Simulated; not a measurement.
The cell of LiNbO₃ (R-3c). Origin of the cell: the end point of a relaxation with DFT PBE, scalar-relativistic, plane waves, PAW.

```yaml
crystal:
  lattice:
    - [5.22234, 0.00000, 0.00000]
    - [-2.61117, 4.52268, 0.00000]
    - [0.00000, 0.00000, 13.79335]
  atoms:
    - { symbol: Li, position: [0.33333, 0.66667, 0.41667] }
    - { symbol: Li, position: [0.00000, 0.00000, 0.25000] }
    - { symbol: Nb, position: [0.00000, 0.00000, 0.50000] }
    - { symbol: Nb, position: [0.66667, 0.33333, 0.33333] }
    - { symbol: O, position: [0.38030, 0.00000, 0.25000] }
    - { symbol: O, position: [0.00000, 0.38030, 0.25000] }
    - { symbol: O, position: [0.61970, 0.61970, 0.25000] }
    - { symbol: O, position: [0.33333, 0.28637, 0.41667] }
    - { symbol: O, position: [0.95303, 0.66667, 0.41667] }
    - { symbol: O, position: [0.71363, 0.04697, 0.41667] }
    - { symbol: Li, position: [0.00000, 0.00000, 0.75000] }
    - { symbol: Li, position: [0.66667, 0.33333, 0.58333] }
    - { symbol: Nb, position: [0.66667, 0.33333, 0.83333] }
    - { symbol: Nb, position: [0.33333, 0.66667, 0.66667] }
    - { symbol: O, position: [0.04697, 0.33333, 0.58333] }
    - { symbol: O, position: [0.66667, 0.71363, 0.58333] }
    - { symbol: O, position: [0.28637, 0.95303, 0.58333] }
    - { symbol: O, position: [0.00000, 0.61970, 0.75000] }
    - { symbol: O, position: [0.61970, 0.00000, 0.75000] }
    - { symbol: O, position: [0.38030, 0.38030, 0.75000] }
    - { symbol: Li, position: [0.66667, 0.33333, 0.08333] }
    - { symbol: Li, position: [0.33333, 0.66667, 0.91667] }
    - { symbol: Nb, position: [0.33333, 0.66667, 0.16667] }
    - { symbol: Nb, position: [0.00000, 0.00000, 0.00000] }
    - { symbol: O, position: [0.71363, 0.66667, 0.91667] }
    - { symbol: O, position: [0.33333, 0.04697, 0.91667] }
    - { symbol: O, position: [0.95303, 0.28637, 0.91667] }
    - { symbol: O, position: [0.66667, 0.95303, 0.08333] }
    - { symbol: O, position: [0.28637, 0.33333, 0.08333] }
    - { symbol: O, position: [0.04697, 0.71363, 0.08333] }
```

Bond valence s = exp((R0 − d)/b), R0 fitted to published crystal structures with b = 0.37 Å, summed over all anions within 5 Å; R0 in Å: Li+–O 1.449; Nb5+–O 1.908.

Q: Calculate the bond-valence sums (anions within 5 Å).

A:
```csv
site,"x, y, z",formal valence,bond-valence sum,difference
Li1,"0.333, 0.667, 0.417",+1,0.88,-0.12
Nb1,"0.000, 0.000, 0.500",+5,4.80,-0.20
O1,"0.380, 0.000, 0.250",−2,1.89,-0.11
```

The global instability index (root mean square of the differences over all atoms) is 0.14 v.u.: moderate strain, common in real structures. Cells relaxed with PBE tend to have slightly long bonds, which would lower such sums; a cell held at other lengths needn't follow.

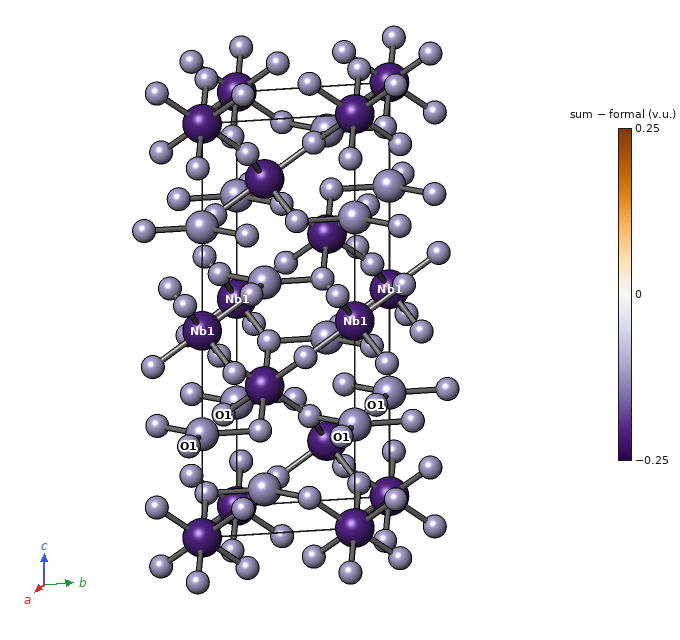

Atoms coloured by sum less the size of the formal valence, view slightly off an axis.

The PBE cell relaxation behind this (10 atoms in its input) took 18 s (wall time) on 2 threads of Arm Neoverse N1, with a peak memory of 0.46 GiB. Launch command: `dft run input.yaml --threads 2 --pin off --max-ram 5120MiB --backend cpu --events-out ev --progress --plain --runs-dir out`. The host was shared with other jobs. The program was a development build.
